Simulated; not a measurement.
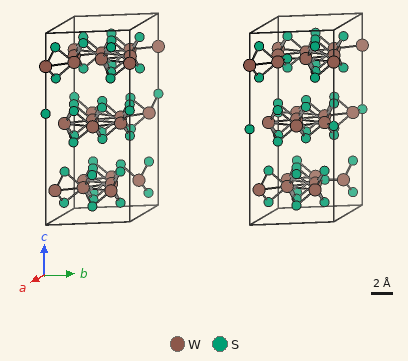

Two geometries of a defect cell of composition W7S13 (cell charge +2) (started half-way along a vacancy jump, in the symmetry of that start), drawn at one scale. One is the start of a relaxation, the other its converged end. Style: ball-and-stick. Shown: the conventional cell (3 times the calculation's cell) (origin shifted), slightly off an axis. Lengths and directions refer to the drawn axes.

Method: DFT PBEsol, scalar-relativistic, plane waves, PAW. (plane-wave cutoff 420 eV; k-point mesh 3 × 3 × 3; occupations gaussian; smearing width 0.05 eV; no spin polarisation; atoms relaxed in a fixed cell; force threshold 0.02 eV/Å; at most 60 steps)

Which of the two is the end point?

The left one is the relaxed one. An S atom moves most: 1.53 Å along +c. By element the largest moves are S 1.53 Å, W 0.13 Å. The cell stays as it was. Among the contacts that change: S–W 1.817 → 2.373 Å, W–W 3.148 → 3.058 Å, W–W 3.148 → 3.213 Å, S–W 2.399 → 2.430 Å. Among the angles between lasting bonds that change: W–S–W 120.0° → 80.3°. The energy falls by 12.136 eV per cell of the calculation in 14 geometry steps. The largest force component goes from 21 to 0.0029 eV/Å. Cost: 2.4 min on 4 threads of Arm Neoverse V2, with other jobs on the host, peak memory 1.2 GiB.

Limits of the set-up: the periodic images lie only 8.0 Å apart, so the values are limited by the cell's size; the cell is charged, on a uniform background, and energies carry no finite-size correction.
